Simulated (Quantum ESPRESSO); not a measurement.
# Energy of Sb along an even scaling of the cell

System: Sb (Pm-3m, 1 atom in the cell).
Method: Kohn-Sham DFT of a periodic cell, PBEsol, GBRV 1.5 PBEsol, no spin polarisation (Quantum ESPRESSO 7.5).

The 7 runs differ only in the geometry, by an even scaling of the cell at fixed fractional positions. The structure derives from an entry of the Crystallography Open Database.

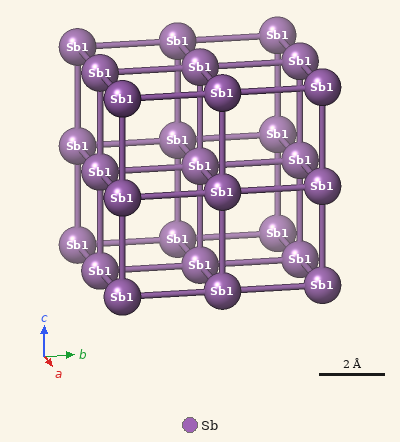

Figure 1. The structure of run 4 (ball-and-stick view of the cell of the calculation, repeated 2 × 2 × 2, seen slightly off an axis; atoms are numbered from 1 in the order of the input). An atom can appear more than once, as a periodic image.

### Input of run 4
```
&CONTROL
  calculation = 'scf'
  prefix = 'pwscf'
  outdir = './tmp'
  pseudo_dir = './pseudo'
  tprnfor = .true.
  tstress = .true.
  disk_io = 'low'
/
&SYSTEM
  ibrav = 0
  nat = 1
  ntyp = 1
  ecutwfc = 45
  ecutrho = 360
  nbnd = 13
  occupations = 'smearing'
  smearing = 'fd'
  degauss = 0.00367493
/
&ELECTRONS
  conv_thr = 2d-10
  electron_maxstep = 120
  mixing_beta = 0.5
/
ATOMIC_SPECIES
Sb   121.7600 sb_pbesol_v1.4.uspp.F.UPF
CELL_PARAMETERS angstrom
   3.1600000000    0.0000000000    0.0000000000
   0.0000000000    3.1600000000    0.0000000000
   0.0000000000    0.0000000000    3.1600000000
ATOMIC_POSITIONS crystal
Sb     0.0000000000    0.0000000000    0.0000000000
K_POINTS automatic
8 8 8 0 0 0
```

### File pp_density.in of run 4
```
&INPUTPP
  prefix = 'pwscf'
  outdir = './tmp'
  filplot = 'density.dat'
  plot_num = 0
/
&PLOT
  nfile = 1
  filepp(1) = 'density.dat'
  iflag = 3
  output_format = 6
  fileout = 'density.cube'
/
```

### File pp_potential.in of run 4
```
&INPUTPP
  prefix = 'pwscf'
  outdir = './tmp'
  filplot = 'potential.dat'
  plot_num = 11
/
&PLOT
  nfile = 1
  filepp(1) = 'potential.dat'
  iflag = 3
  output_format = 6
  fileout = 'potential.cube'
/
```

Command:
```bash
OMP_NUM_THREADS=1 mpirun -n 2 pw.x -nk 2 -in pw.in > pw.out
OMP_NUM_THREADS=1 mpirun -n 1 pp.x -in pp_density.in > pp_density.out
OMP_NUM_THREADS=1 mpirun -n 1 pp.x -in pp_potential.in > pp_potential.out
```

Run 2 has the same physical settings and fractional positions; its lattice vectors (Å) are:
```
   3.117292    0.000000    0.000000
   0.000000    3.117292    0.000000
   0.000000    0.000000    3.117292
```

### Results, with one run withheld

```csv
run,volume per atom (Å³),"free energy per atom, from the lowest run given (meV)",pressure (GPa)
1,29.661,0.00,−1.79
2,30.292,?,?
3,30.923,21.06,−3.96
4,31.554,37.57,−4.85
5,32.186,57.35,−5.63
6,32.817,80.00,−6.33
7,33.448,105.33,−6.93
```

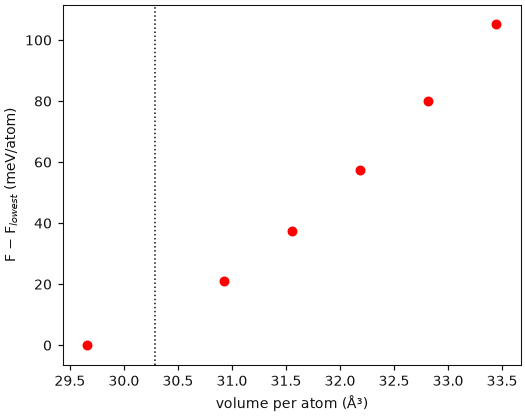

Figure 2. Free energy per atom of the runs given; the dotted line marks run 2.

What should run 2 give?

A cubic polynomial in V^(−2/3) (the Birch–Murnaghan form), fitted to the 6 runs given, misses them by at most 0.04 meV per atom. With x = V^(−2/3) − 0.09979 Å⁻², it reads F = 42.511 − 14395 x + 1.0963e+06 x² + 4.0291e+06 x³ (meV per atom). At run 2 it gives 8.41 meV per atom, and the run itself gives 8.37. The slope of the fit gives a pressure −dF/dV of −2.70 GPa there, and the run prints −2.94 GPa. The two needn't agree exactly: the fit is approximate, and the printed stress carries an error of its own. The fit has no minimum inside this range.

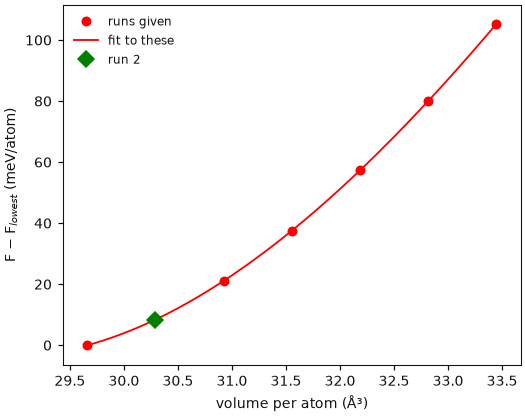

Figure 3. The fit and the withheld run.

### Some lines of the output (run 2)
```
[...]
     unit-cell volume          =     204.4227 (a.u.)^3
     number of k points=    35  Fermi-Dirac smearing, width (Ry)=  0.0037
     total energy              =    -184.38156473 Ry
     total energy              =    -184.59610650 Ry
     total energy              =    -184.59670321 Ry
     total energy              =    -184.59679424 Ry
     total energy              =    -184.59679927 Ry
     total energy              =    -184.59679951 Ry
     total energy              =    -184.59679952 Ry
     the Fermi energy is     9.6728 ev
!    total energy              =    -184.59679952 Ry
     The total energy is F=E-TS. E is the sum of the following terms:
     Computing stress (Cartesian axis) and pressure
          total   stress  (Ry/bohr**3)                   (kbar)     P=      -29.35
```

Timing: 7 timed runs behind this (PBEsol single point) took 3.5 to 5.8 s of wall time each (median 4 s), on 2 MPI ranks of Arm Neoverse V2. The hosts were shared, so the times are rough.
